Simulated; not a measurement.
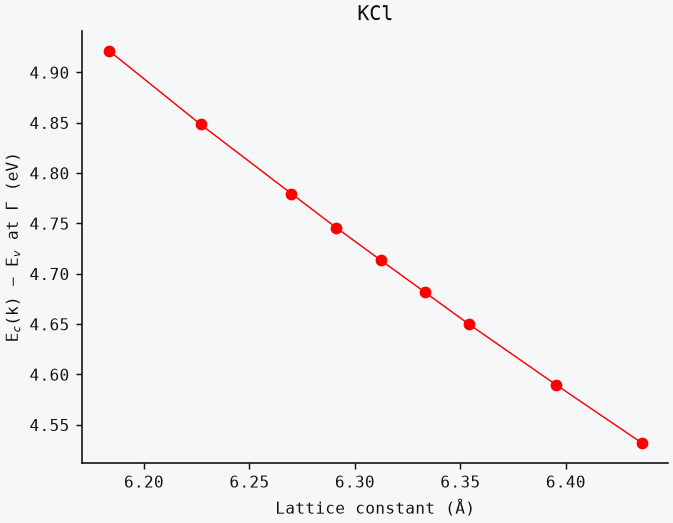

Lowest conduction level at Γ, counted from the valence-band top at Γ.

System: rocksalt KCl, space group Fm-3m (No. 225), 2 atoms in the primitive cell. The cell is scaled uniformly. Computed with an electronic-structure code: LDA, built-in PAW set, no spin polarisation, no spin-orbit coupling, 7×7×7 k mesh, 420 eV cutoff, Fermi-Dirac smearing of 0.03 eV.

**How does this level move from a = 6.183 Å to a = 6.436 Å?**

Γ falls by 0.39 eV.

**What is the deformation potential dE/d ln V?**

A straight line against ln V has a slope of −3.2 eV at Γ.

The values:
| cell | Γ (eV) | pressure (GPa) |
| --- | --- | --- |
| a = 6.183 Å | 4.92 | −1.1 |
| a = 6.227 Å | 4.85 | −1.5 |
| a = 6.270 Å | 4.78 | −1.8 |
| a = 6.291 Å | 4.75 | −1.9 |
| a = 6.312 Å | 4.71 | −2.1 |
| a = 6.333 Å | 4.68 | −2.2 |
| a = 6.354 Å | 4.65 | −2.3 |
| a = 6.395 Å | 4.59 | −2.5 |
| a = 6.436 Å | 4.53 | −2.7 |

The PAW data sets were made with another functional. LDA, GGA and most meta-GGA functionals understate gaps. A mesh with an odd division misses points of the zone boundary, where a smaller gap can lie.

Run times: 9 timed runs behind this (inputs of 2 atoms) took 2.3 to 9.3 s of wall time each (median 2.5 s), on one thread of Arm Neoverse V1. Launch command: `dft run input.yaml --threads 1 --pin off --max-ram 3072MiB --backend cpu --events-out ev --progress --plain --runs-dir out`. The hosts were shared, and the program was a development build.
